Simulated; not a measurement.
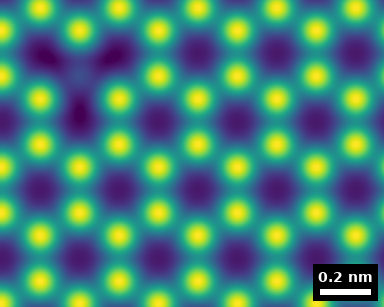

Dark-field STEM-like image of GaN (P6_3mc, No. 186) along [001]. Simulated incoherent Z contrast: every atom adds Z^1.6 spread by a probe of 1.15 Å full width; channelling and multiple scattering are left out. The probe carries 25 % of its weight in a tail 2.5 times as wide. The display is stretched by a gamma of 0.65; percentages refer to the linear signal.

The sample is 1 repeat (5.2 Å) thick. One point defect was put into the perfect crystal, without relaxing the atoms around it. Brightness is counted from the darkest point of the image. Host structure: the end point of a relaxation at fixed volume with the program, DFT PBEsol, scalar-relativistic, plane waves, PAW.

Q: Where is the defect (in Å from the left and the top edge), and what does its contrast suggest?

A: At about 3 Å from the left and 3 Å from the top. The column has all but vanished there, which points to a vacancy or a much lighter atom. The column holds 2 atoms (Ga + N) through the sample, and one Ga atom is replaced by B, so its peak vanishes.

The PBEsol fixed-volume relaxation behind this (4 atoms in its input) took 6.7 s of wall time on 4 threads (processor not recorded). The program was a development build.
